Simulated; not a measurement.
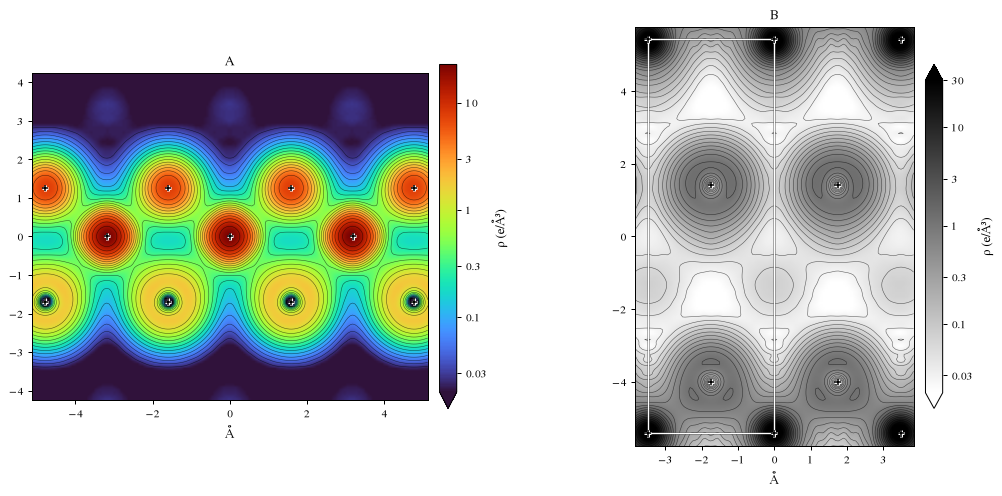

The valence electron density of 2 systems, each on a plane through atoms (crosses mark nuclei in the plane).

Method: DFT PBE+D3(BJ), scalar-relativistic, plane waves, PAW.

System 1: CrClO, the (010) plane of the conventional cell. Space group Pmmn; a cell that goes back to a database of computed crystals (as listed there, or changed since), not necessarily the ambient phase; spin-polarised.

```
Cr Cl O
1.0
     3.18967    0.00000    0.00000
     0.00000    3.85785    0.00000
     0.00000    0.00000    7.78989
Cr Cl O
2 2 2
Direct
  0.00000 0.00000 0.10916
  0.50000 0.50000 0.89084
  0.00000 0.50000 0.67401
  0.50000 0.00000 0.32599
  0.50000 0.00000 0.94694
  0.00000 0.50000 0.05306
```

System 2: GeS2, the (100) plane of the conventional cell. Space group P4₂/nmc; a cell that goes back to a database of computed crystals (as listed there, or changed since), not necessarily the ambient phase.

```
Ge S
1.0
     3.48580    0.00000    0.00000
     0.00000    3.48580    0.00000
     0.00000    0.00000   10.84329
Ge S
2 4
Cartesian
  0.0000 0.0000 5.4216
  1.7429 1.7429 0.0000
  0.0000 1.7429 9.4191
  0.0000 1.7429 3.9975
  1.7429 0.0000 6.8458
  1.7429 0.0000 1.4242
```

### Match each panel to its system.

Panel A is system 1, CrClO: the plane holds Cr, Cl and O. Cr–Cl (2.32 Å): ρ is about 0.52 e/Å³ halfway. Panel B is system 2, GeS2: the plane holds Ge and S. Ge–S (2.25 Å): the density is about 0.7 e/Å³ at the midpoint.

Of two timed runs behind this (inputs of 6 atoms), the shorter took 17 s of wall time and the longer 2.5 min, on 2 to 4 threads of Arm Neoverse N1 or Arm Neoverse V2. For example: PBE+D3(BJ) cell relaxation, 17 s on 4 threads. Launch command of the longer: `dft run input.yaml --threads 2 --pin off --max-ram 5120MiB --backend cpu --events-out ev --progress --plain --runs-dir out`. The hosts were shared with other jobs. The program was a development build.
